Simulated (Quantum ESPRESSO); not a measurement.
**Band-structure run, with input and output: SiO2 (part 2 of 2)**

Continued. System: SiO2 (P3₂21, 9 atoms in the cell). Method: Kohn-Sham DFT of a periodic cell, PBEsol, GBRV 1.5 PBEsol, no spin polarisation (Quantum ESPRESSO 7.5); cutoff 612.26 eV, 6×6×5 k-mesh, fermi-dirac of 0.05 eV. The structure derives from a Materials Project entry.

Geometry of the input (Å; fractional positions):
```
4.9166  0.0000  0.0000
-2.4583  4.2579  0.0000
0.0000  0.0000  5.4316
Si 0.4688  0.0000  0.6667
Si 0.5312  0.5312  0.0000
Si -0.0000  0.4688  0.3333
O  0.7314  0.1445  0.4522
O  0.8555  0.5869  0.1188
O  0.4131  0.2686  0.7855
O  0.2686  0.4131  0.2145
O  0.5869  0.8555  0.8812
O  0.1445  0.7314  0.5478
```

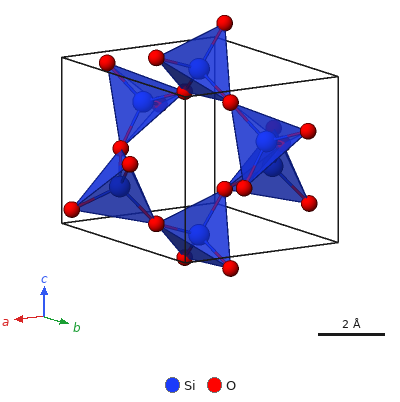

**Figure 1.** The structure (polyhedral view of the cell of the calculation, seen at an oblique angle; polyhedra are completed across the faces of the cell). An atom can appear more than once, as a periodic image.

Log, continued:
```
     iteration #  8     ecut=    45.00 Ry     beta= 0.50
     Davidson diagonalization with overlap
     ethr =  6.94E-10,  avg # of iterations =  2.0

     total energy              =    -223.05230337 Ry
     estimated scf accuracy    <       0.00000001 Ry

     iteration #  9     ecut=    45.00 Ry     beta= 0.50
     Davidson diagonalization with overlap
     ethr =  2.94E-11,  avg # of iterations =  2.5

     total energy              =    -223.05230337 Ry
     estimated scf accuracy    <          3.0E-09 Ry

     iteration # 10     ecut=    45.00 Ry     beta= 0.50
     Davidson diagonalization with overlap
     ethr =  6.28E-12,  avg # of iterations =  2.0

     End of self-consistent calculation

          k = 0.0000 0.0000 0.0000 (  3897 PWs)   bands (ev):

   -16.9245 -15.3875 -15.3875 -14.7196 -14.6946 -14.6946  -5.8574  -5.8574
    -3.0466  -3.0148  -2.8340  -2.8340  -0.5722  -0.5722  -0.3201  -0.0873
     0.8985   0.8985   0.9269   1.3712   1.3712   1.7015   2.0724   2.0724
     8.2392  11.5386  11.5386  11.9863  11.9863  13.2093  13.8710  14.4757
    14.8538

          k = 0.0000 0.0000 0.1559 (  3904 PWs)   bands (ev):

   -16.8460 -15.8365 -15.0031 -14.7189 -14.7054 -14.6827  -6.5263  -5.0351
    -3.2034  -3.0804  -3.0521  -2.5247  -0.6582  -0.3799  -0.2683   0.0488
     0.7114   0.8211   0.8842   1.0007   1.3532   1.8006   2.1126   2.2641
     8.6338  11.3583  11.5532  11.6338  12.3085  13.1658  13.4593  14.5096
    14.5508

          k = 0.0000 0.0000 0.3118 (  3880 PWs)   bands (ev):

   -16.6187 -16.2678 -14.7764 -14.7168 -14.7127 -14.6747  -6.9043  -4.2227
    -3.5819  -3.2028  -3.1771  -2.2804  -0.5000  -0.2809  -0.2253   0.2678
     0.4639   0.5352   0.6782   0.8504   1.2019   2.0433   2.2639   2.2688
     9.6106  10.7477  11.3098  11.6360  12.3427  12.7851  13.6769  14.0557
    14.0684

          k = 0.0000 0.1657 0.0000 (  3883 PWs)   bands (ev):

   -16.8422 -15.4782 -15.3747 -14.7508 -14.7123 -14.6961  -5.8958  -5.6743
    -3.0733  -3.0240  -2.9505  -2.6808  -0.7047  -0.5117  -0.2923   0.0880
     0.6214   0.8659   0.9069   1.3143   1.3754   1.6032   2.1258   2.1612
     8.6657  11.5191  11.5800  12.0177  12.1351  13.2808  13.5264  14.3433
    14.6538

          k = 0.0000 0.1657 0.1559 (  3897 PWs)   bands (ev):

   -16.7685 -15.8302 -15.0913 -14.7490 -14.7079 -14.6982  -6.3821  -5.0424
    -3.3640  -3.0605  -2.8760  -2.5471  -0.7343  -0.3834  -0.2234   0.0760
     0.4367   0.8826   0.9261   1.0365   1.4599   1.6650   2.0320   2.3313
     9.0027  11.4339  11.6566  11.7425  12.3261  13.0446  13.3600  14.0300
    14.8190

          k = 0.0000 0.1657 0.3118 (  3906 PWs)   bands (ev):

   -16.5571 -16.2228 -14.8899 -14.7539 -14.7152 -14.6917  -6.7041  -4.3260
    -3.7397  -3.1068  -3.0189  -2.3299  -0.6356  -0.3524  -0.2181   0.1464
     0.3301   0.7204   0.8595   0.9550   1.2765   1.9308   2.1054   2.3058
     9.8632  10.9429  11.4400  11.7836  12.2927  12.7501  13.5318  13.6504
    14.3805

          k = 0.0000 0.3314 0.0000 (  3901 PWs)   bands (ev):

   -16.6209 -15.7339 -15.3473 -14.7857 -14.7423 -14.7133  -5.9691  -5.2522
    -3.2937  -3.0748  -2.9908  -2.3738  -0.7921  -0.4091  -0.2722   0.1019
     0.2943   0.7299   0.8179   1.2742   1.3671   1.5566   2.1391   2.2950
     9.6683  11.5524  11.6681  12.1435  12.5087  12.8493  13.2932  14.1806
    14.5362

          k = 0.0000 0.3314 0.1559 (  3920 PWs)   bands (ev):

   -16.5676 -15.8505 -15.2979 -14.7789 -14.7362 -14.7159  -6.0931  -5.0113
    -3.5890  -3.0558  -2.7613  -2.4318  -0.7942  -0.4142  -0.2421  -0.0985
     0.3846   0.8043   0.9475   1.2044   1.3608   1.6635   1.9407   2.3501
     9.8960  11.5018  11.8678  12.2500  12.4767  12.7337  12.8568  13.8942
    14.2967

          k = 0.0000 0.3314 0.3118 (  3919 PWs)   bands (ev):

   -16.4310 -16.0736 -15.2133 -14.7881 -14.7360 -14.7112  -6.2189  -4.6222
    -3.9124  -3.0079  -2.7375  -2.4494  -0.7999  -0.6578  -0.0347   0.0301
     0.3104   0.8889   0.9958   1.1792   1.4292   1.6014   1.9243   2.2724
    10.4909  11.4689  11.6575  12.1690  12.2789  12.7596  13.0646  13.4603
    13.9303

          k = 0.0000-0.4971 0.0000 (  3924 PWs)   bands (ev):

   -16.4293 -15.9489 -15.3326 -14.7953 -14.7561 -14.7246  -6.0042  -4.9895
    -3.4817  -3.0417  -3.0285  -2.2030  -0.7225  -0.5511  -0.3092   0.0944
     0.2871   0.6274   0.7239   1.2764   1.3549   1.6073   2.1103   2.3492
    10.4973  11.2476  11.9199  11.9546  12.7619  12.8287  13.5068  13.5994
    14.1469

          k = 0.0000-0.4971 0.1559 (  3912 PWs)   bands (ev):

   -16.4071 -15.9375 -15.3766 -14.7939 -14.7624 -14.7192  -5.9533  -4.9502
    -3.7204  -3.0358  -2.7902  -2.3302  -0.7677  -0.6658  -0.1833   0.0369
     0.4689   0.5730   0.8767   1.2181   1.4307   1.6340   1.9969   2.2934
    10.6840  11.3040  11.7897  12.2323  12.6915  12.7746  13.2536  13.4678
    13.9932

          k = 0.0000-0.4971 0.3118 (  3930 PWs)   bands (ev):

   -16.3680 -15.9183 -15.4482 -14.8124 -14.7496 -14.7164  -5.8641  -4.8847
    -3.9688  -2.9531  -2.5951  -2.5641  -0.8293  -0.8024  -0.0698   0.1892
     0.3580   0.7851   1.0752   1.2346   1.4111   1.6874   1.7614   2.2131
    11.0815  11.4987  11.8551  12.1796  12.5692  12.6939  12.8959  13.3191
    13.7863

          k = 0.1435 0.2486 0.0000 (  3904 PWs)   bands (ev):

   -16.6879 -15.6507 -15.3621 -14.7779 -14.7383 -14.7047  -5.9612  -5.3462
    -3.3052  -3.0659  -2.9089  -2.4632  -0.7581  -0.4975  -0.1928   0.2021
     0.2216   0.7529   0.9496   1.1551   1.4716   1.5091   2.1373   2.2726
     9.3766  11.5467  11.7005  12.1381  12.3205  13.0477  13.2271  14.2911
    14.4967

          k = 0.1435 0.2486 0.1559 (  3913 PWs)   bands (ev):

   -16.6255 -15.8444 -15.2310 -14.7722 -14.7428 -14.7065  -6.1651  -5.0130
    -3.5665  -3.0273  -2.7553  -2.5158  -0.8152  -0.3661  -0.2398   0.0362
     0.3633   0.8044   0.8949   1.1664   1.4612   1.5839   2.0196   2.3155
     9.6451  11.4471  11.8454  11.9728  12.4573  12.8002  13.2069  13.9779
    14.5033

          k = 0.1435 0.2486 0.3118 (  3914 PWs)   bands (ev):

   -16.4589 -16.1304 -15.1075 -14.7775 -14.7357 -14.7134  -6.3543  -4.5113
    -3.9149  -2.9901  -2.8253  -2.4319  -0.7777  -0.5550  -0.1090   0.0496
     0.3739   0.7978   0.9474   1.1484   1.3773   1.7375   2.0353   2.1951
    10.3436  11.2000  11.6300  12.0058  12.3872  12.7558  13.1374  13.6480
    14.1547

          k = 0.1435 0.4143 0.0000 (  3912 PWs)   bands (ev):

   -16.4364 -15.9286 -15.3533 -14.7927 -14.7525 -14.7234  -6.0275  -4.8880
    -3.7060  -3.0169  -2.9134  -2.2069  -0.7084  -0.5024  -0.3673   0.1364
     0.2945   0.6133   0.7901   1.1127   1.3294   1.7159   2.0863   2.3564
    10.3879  11.4847  11.7809  12.1935  12.6249  12.8312  13.1672  13.7267
    14.2640

          k = 0.1435 0.4143 0.1559 (  3917 PWs)   bands (ev):

   -16.4117 -15.9261 -15.3852 -14.7889 -14.7649 -14.7203  -5.9675  -4.8666
    -3.8608  -3.0154  -2.7520  -2.3289  -0.7756  -0.5542  -0.3164   0.1048
     0.3954   0.6307   0.9707   1.1138   1.3683   1.7434   1.9437   2.2963
    10.5608  11.4695  11.9992  12.1724  12.5721  12.8311  12.9433  13.6021
    14.0867

          k = 0.1435 0.4143 0.3118 (  3913 PWs)   bands (ev):

   -16.3635 -15.9376 -15.4234 -14.8037 -14.7560 -14.7295  -5.8575  -4.8410
    -4.0549  -2.9146  -2.6435  -2.5385  -0.8620  -0.6737  -0.1732   0.1891
     0.3858   0.7084   1.1324   1.3107   1.4749   1.5756   1.8353   2.1276
    10.9595  11.6471  11.8807  12.2356  12.4047  12.7629  12.9997  13.2991
    13.7346

          k = 0.2870 0.4971 0.0000 (  3912 PWs)   bands (ev):

   -16.1824 -16.1824 -15.3677 -14.7936 -14.7412 -14.7412  -6.0657  -4.3135
    -4.3135  -2.9300  -2.9300  -2.1057  -0.5771  -0.5771  -0.5070   0.3228
     0.3228   0.4817   0.6586   1.1636   1.1636   1.9483   1.9483   2.3827
    11.1550  11.1550  11.6589  12.6201  12.7670  12.7670  13.0744  13.0744
    14.2110

          k = 0.2870 0.4971 0.1559 (  3915 PWs)   bands (ev):

   -16.2826 -16.0190 -15.4252 -14.7906 -14.7784 -14.7263  -5.9234  -4.6019
    -4.1976  -2.9866  -2.7504  -2.2676  -0.7777  -0.4734  -0.4559   0.3276
     0.3745   0.4646   0.9322   1.0840   1.3371   1.8642   1.9098   2.2518
    11.1424  11.3719  11.7785  12.4940  12.5705  12.6218  13.2920  13.4138
    13.7819

          k = 0.2870 0.4971 0.3118 (  3927 PWs)   bands (ev):

   -16.3268 -15.8063 -15.5873 -14.8100 -14.7718 -14.7419  -5.5453  -5.0543
    -4.1653  -2.8594  -2.6119  -2.5876  -0.8983  -0.4562  -0.4312   0.3961
     0.4255   0.4598   1.3053   1.3100   1.4806   1.7066   1.7519   1.9462
    11.2275  11.8071  12.0155  12.3249  12.4334  12.4767  13.2109  13.3514
    13.8440

          k = 0.0000 0.1657-0.1559 (  3897 PWs)   bands (ev):

   -16.7679 -15.8342 -15.0807 -14.7445 -14.7264 -14.6916  -6.3810  -5.0422
    -3.3602  -3.0599  -2.8600  -2.5768  -0.7620  -0.3666  -0.2318   0.1297
     0.4829   0.8064   0.9069   1.0563   1.4300   1.7005   2.0610   2.2993
     9.0125  11.3961  11.6154  11.7055  12.3942  13.0569  13.5161  14.0436
    14.6543

          k = 0.0000 0.1657-0.3118 (  3906 PWs)   bands (ev):

   -16.5558 -16.2251 -14.8802 -14.7526 -14.7281 -14.6887  -6.7036  -4.3246
    -3.7408  -3.1098  -3.0100  -2.3420  -0.6408  -0.3593  -0.2211   0.1767
     0.3632   0.7339   0.7694   0.9837   1.2753   1.9336   2.1987   2.2155
     9.8899  10.8858  11.4811  11.6660  12.4006  12.7645  13.5235  13.7497
    14.2836

          k = 0.0000 0.3314-0.1559 (  3920 PWs)   bands (ev):

   -16.5639 -15.8708 -15.2644 -14.7810 -14.7585 -14.7089  -6.0896  -5.0095
    -3.5877  -3.0171  -2.7793  -2.4865  -0.8599  -0.4327  -0.1877   0.0940
     0.4139   0.6965   0.8132   1.2372   1.4477   1.5653   2.0935   2.2536
     9.9298  11.4315  11.6724  12.1351  12.5097  12.7573  13.6097  13.7198
    14.4267

          k = 0.0000 0.3314-0.3118 (  3919 PWs)   bands (ev):

   -16.4253 -16.0860 -15.1954 -14.7933 -14.7453 -14.7082  -6.2171  -4.6170
    -3.9191  -2.9862  -2.7336  -2.4925  -0.8205  -0.6406  -0.0714   0.1151
     0.3690   0.8147   0.9407   1.1589   1.4061   1.7435   1.9575   2.1833
    10.6117  11.1795  11.7222  11.9063  12.6355  12.8160  13.0076  13.7094
    13.9675

          k =-0.1435 0.4143-0.1559 (  3917 PWs)   bands (ev):

   -16.4090 -15.9356 -15.3733 -14.7919 -14.7676 -14.7198  -5.9664  -4.8652
    -3.8612  -3.0067  -2.7566  -2.3449  -0.8111  -0.5328  -0.2952   0.1653
     0.4003   0.5988   0.8803   1.1526   1.4210   1.6631   2.0286   2.2603
    10.5718  11.5475  11.7136  12.3087  12.5246  12.7865  13.1493  13.7799
    13.9606

          k =-0.1435 0.4143-0.3118 (  3913 PWs)   bands (ev):

   -16.3612 -15.9447 -15.4154 -14.8063 -14.7572 -14.7289  -5.8568  -4.8391
    -4.0573  -2.9058  -2.6369  -2.5596  -0.8677  -0.6700  -0.1654   0.1907
     0.4332   0.6548   1.1434   1.2532   1.4718   1.6584   1.8442   2.0897
    11.0172  11.5277  11.8328  12.2363  12.5552  12.7541  12.8615  13.4673
    13.8034

     the Fermi energy is     7.1592 ev

!    total energy              =    -223.05230338 Ry
     estimated scf accuracy    <          1.7E-11 Ry
     smearing contrib. (-TS)   =      -0.00000000 Ry
     internal energy E=F+TS    =    -223.05230338 Ry

     The total energy is F=E-TS. E is the sum of the following terms:
     one-electron contribution =    -104.64524404 Ry
     hartree contribution      =      77.77338650 Ry
     xc contribution           =     -57.26086723 Ry
     ewald contribution        =    -138.91957861 Ry

     convergence has been achieved in  10 iterations

     Forces acting on atoms (cartesian axes, Ry/au):

     atom    1 type  1   force =     0.00223896   -0.00000000   -0.00000000
     atom    2 type  1   force =    -0.00111948   -0.00193900    0.00000000
     atom    3 type  1   force =    -0.00111948    0.00193900   -0.00000000
     atom    4 type  2   force =     0.00367012   -0.00581611   -0.00421939
     atom    5 type  2   force =     0.00320185    0.00608647   -0.00421939
     atom    6 type  2   force =    -0.00687196   -0.00027036   -0.00421939
     atom    7 type  2   force =     0.00320185   -0.00608647    0.00421939
     atom    8 type  2   force =     0.00367012    0.00581611    0.00421939
     atom    9 type  2   force =    -0.00687196    0.00027036    0.00421939

     Total force =     0.020141     Total SCF correction =     0.000010

     Computing stress (Cartesian axis) and pressure

          total   stress  (Ry/bohr**3)                   (kbar)     P=       29.95
   0.00020991   0.00000000  -0.00000000           30.88        0.00       -0.00
  -0.00000000   0.00020991  -0.00000000           -0.00       30.88       -0.00
  -0.00000000  -0.00000000   0.00019092           -0.00       -0.00       28.09

=------------------------------------------------------------------------------=
   JOB DONE.
=------------------------------------------------------------------------------=
```

Results in brief:

```tsv
quantity	value
outcome	converged
space group (tolerance 0.01 Å)	P3₂21 (154)
electrons treated	48
free energy	−3034.7812 eV
Fermi energy	7.159 eV
gap on the k-point mesh	5.86 eV
gap on the band path	5.86 eV
pressure	2.99 GPa
largest force (length of the vector)	0.207 eV/Å
hardware	2 threads of AMD EPYC (Zen 5), 16 GiB of memory available, shared host
wall time	55 s (CPU time 1.8 min)
peak memory	0.52 GiB
```
